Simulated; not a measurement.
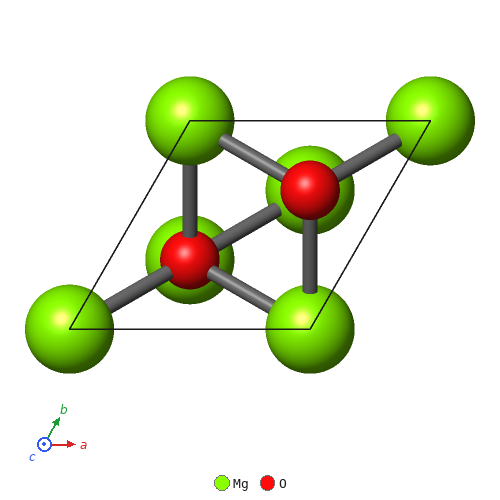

Four computed energy maps of cells of MgO₂. The picture above is the structure of the first map.

Map 1

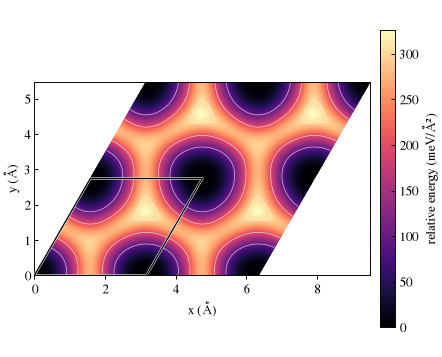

MgO₂ (R-3m, No. 166; 9 atoms in the cell). 
- Gamma surface: rigid slide across a plane, one fault a cell; the plane is (0 0 1) of the conventional cell, and the faces at the cut hold O and O.
- Places are given modulo a cell vector. The map is drawn in real space over the plane of the slide.
- Nothing is relaxed (rigid halves, spacing across the cut fixed).
- The grid has 9 × 9 points; 19 points were computed and 62 follow by symmetry.
- All energies are given in meV/Å² relative to the lowest grid point.
- The band gap closes in part of the range.
- Method: DFT PBEsol, scalar-relativistic, plane waves, PAW. Settings: cutoff 520 eV, k-mesh 10×10×3 in the order of the run's cell vectors, gaussian smearing 0.05 eV, no spin polarisation.

The picture shows a smooth colour map with a few white contour lines, the outline of one cell of the 2 × 2 shown. Between grid points the surface is interpolated.

Map 2

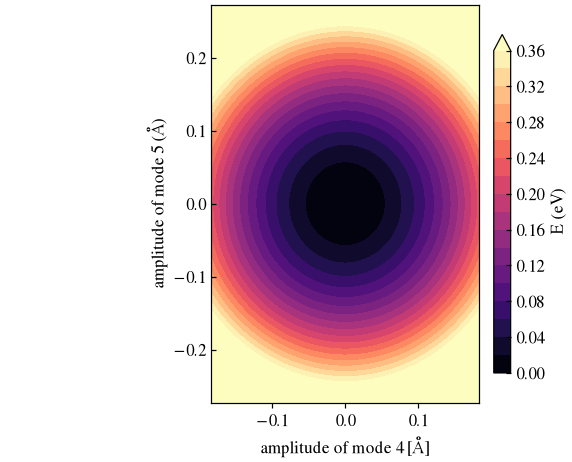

MgO₂ (R-3m, No. 166; 6 atoms in the cell). The energy is mapped over two normal modes frozen in (zone-centre modes of the 6-atom cell of this scan, which folds in the wave vector (0, 1/2, 1/2) of the primitive cell). Coordinates scanned: (1) amplitude of mode 4 (183 cm⁻¹), largest displacement; (2) amplitude of mode 5 (214 cm⁻¹), largest displacement. Nothing is relaxed (the cell and all other modes fixed). Grid: 11 × 11 points; 36 points were computed and 85 follow by symmetry. Points are written as (first, second). Energies: eV per cell, counted from the lowest grid point. The calculation used DFT PBEsol, scalar-relativistic, plane waves, PAW. Settings: cutoff 520 eV, k-mesh 8×8×6 in the order of the run's cell vectors, gaussian smearing 0.05 eV, no spin polarisation.

The picture shows filled contours, one colour for all values above the top of the scale. Between grid points the surface is interpolated.

Map 3

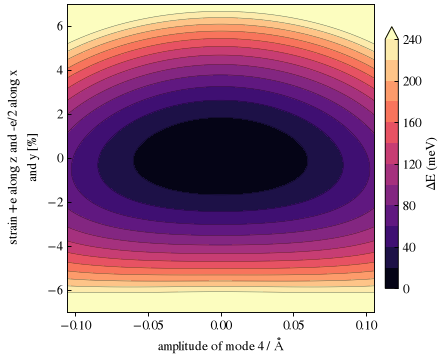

MgO₂ (R-3m, No. 166; 3 atoms in the cell). The energy is mapped over a normal mode and a strain (zone-centre modes of the 3-atom cell of this scan) (x along [1 0 0], y along [1 2 0], z along [0 0 1] of the conventional cell). The first coordinate is: amplitude of mode 4 (303 cm⁻¹), largest displacement in the unstrained cell; the second: strain +e along z and -e/2 along x and y. Nothing is relaxed (the pattern is fixed in fractional coordinates). The scan uses a 5 × 5 grid; 15 points were computed and 10 follow by symmetry. Points are written as (first, second). All energies are given in meV per cell relative to the lowest grid point. Theory: DFT PBEsol, scalar-relativistic, plane waves, PAW. Settings: cutoff 520 eV, k-mesh 12×12×12, gaussian smearing 0.05 eV, no spin polarisation.

Drawn: filled contours, one colour for all values above the top of the scale. Between grid points the surface is interpolated.

Map 4

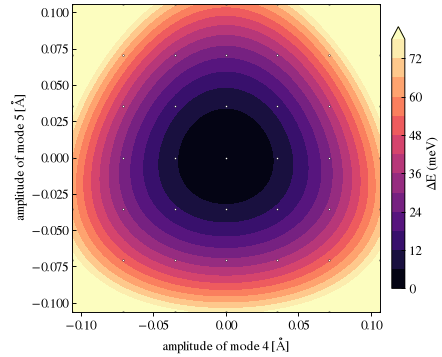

MgO2 (R-3m, No. 166; 3 atoms in the cell). The energy is mapped over two normal modes frozen in (zone-centre modes of the 3-atom cell of this scan). First axis: amplitude of mode 4 (303 cm⁻¹), largest displacement. Second axis: amplitude of mode 5 (303 cm⁻¹), largest displacement. Nothing is relaxed (the cell and all other modes fixed). The grid has 7 × 7 points; 28 points were computed and 21 follow by symmetry. Points are written as (first, second). Energies are in meV per cell, from the lowest grid point. This map comes from an electronic-structure code, DFT PBEsol, scalar-relativistic, plane waves, PAW. Settings: cutoff 520 eV, k-mesh 12×12×12, gaussian smearing 0.05 eV, no spin polarisation.

In the figure: filled contours, dots at the grid points, one colour for all values above the top of the scale. Between grid points the surface is interpolated.

> Summarise the maps one by one.

Map 1: The lowest grid point is at (0/9, 0/9) of the cell vectors. No other kind of well shows on this grid. The highest grid point, (6/9, 6/9) of the cell vectors, lies 326 meV/Å² above the lowest. On the interpolated surface the easiest way out of the lowest well to its copy in the next cell or period passes a barrier of about 270 meV/Å².
Map 2: The lowest grid point is at (0.000 Å, 0.000 Å). It is the only kind of minimum in the scanned range. The highest grid point, (−0.184 Å, −0.273 Å), lies 0.695 eV above the lowest. The gap on the k-mesh is 2.5 eV at the lowest point and runs from 2.3 to 2.5 eV over the map.
Map 3: The lowest grid point is at (0.000 Å, 0.0 %). No other kind of well shows on this grid. The highest grid point, (−0.106 Å, 7.0 %), lies 363 meV above the lowest. The gap on the k-mesh is 2.5 eV at the lowest point and runs from 0.8 to 3.1 eV over the map.
Map 4: The lowest grid point is at (0.000 Å, 0.000 Å). No other kind of well shows on this grid. The highest grid point, (−0.106 Å, 0.106 Å), lies 159 meV above the lowest. The gap on the k-mesh is 2.5 eV at the lowest point and runs from 2.0 to 2.5 eV over the map.

> Maps 1, 2, 3, 4 start from a relaxed reference structure. Do they show a way to lower its energy?

No. In each of them the reference is the lowest point, within the accuracy of the grid, so it is stable against the distortions scanned (other distortions weren't tried).

PAW datasets: the set soft_1.

Time and hardware: 4 timed runs behind this (inputs of 3 to 9 atoms) needed 11 to 25 min of wall time each, on 1 to 2 threads of Arm Neoverse N1. Launch command of the longest: `dft run input.yaml --threads 1 --pin off --max-ram 2048MiB --backend cpu --events-out ev --progress --plain --runs-dir out`. The hosts were shared, so the times are rough. The program was a development build.
